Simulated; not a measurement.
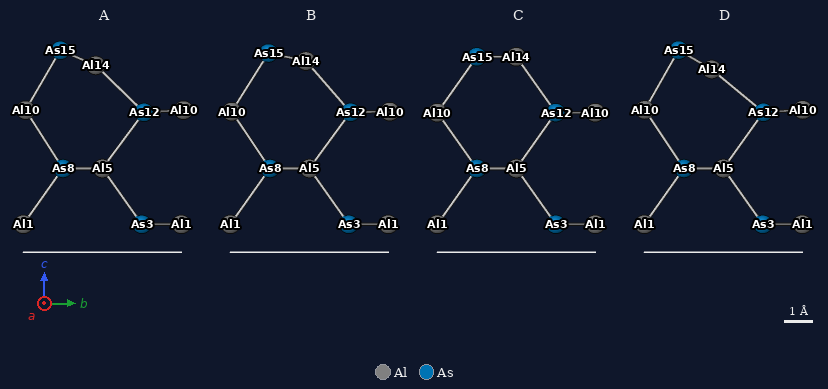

4 geometries from one constrained relaxation of a slab of composition AlAs (cut from the F-43m phase), in shuffled order. The picture is a ball-and-stick view of the cell of the calculation, outlined in the plane, without the vacuum (origin shifted), seen along the a axis.

Case: clean slab, lower half held. The slab is the (1 1 0) face of AlAs. 8 atoms are held fixed.

Method: DFT PBE+D3(BJ), scalar-relativistic, plane waves, PAW. Set-up: plane-wave cutoff 420 eV; k-point mesh 4 × 5 × 1; occupations gaussian; smearing width 0.05 eV; no spin polarisation; dipole correction; atoms relaxed in a fixed cell; force threshold 0.03 eV/Å; at most 70 steps.

Order the frames from highest to lowest energy.

C, B, A, D. They are steps 0, 1, 2, 4, at +1.245 eV per cell of the calculation, +0.460 eV per cell of the calculation, +94.8 meV per cell of the calculation relative to the last. Over 4 geometry steps the energy falls by 1.245 eV per cell of the calculation. The largest force component left free by the constraints goes from 1.3 to 0.015 eV/Å. The largest moves, 0.62 Å, are those of Al atoms. By element the largest moves are Al 0.62 Å, As 0.30 Å. The lattice vectors keep their values. Near-neighbour distances that change, for instance: Al–As 2.453 → 2.526 Å, Al–As 2.453 → 2.409 Å, Al–As 2.453 → 2.475 Å. Among the angles between lasting bonds that change: Al–As–Al 109.5° → 89.5°, Al–As–Al 109.5° → 94.1°, As–Al–As 109.5° → 123.9°.

A run of the PBE+D3(BJ) relaxation behind this (16 atoms in its input) took 51 s on 4 threads of Intel Xeon 6975P-C (Granite Rapids), with a peak memory of 2.3 GiB. Command: `dft run input.yaml --threads 4 --pin off --max-ram 10240MiB --backend cpu --events-out ev --progress --plain --runs-dir out`. The host was shared, and the program was a development build.
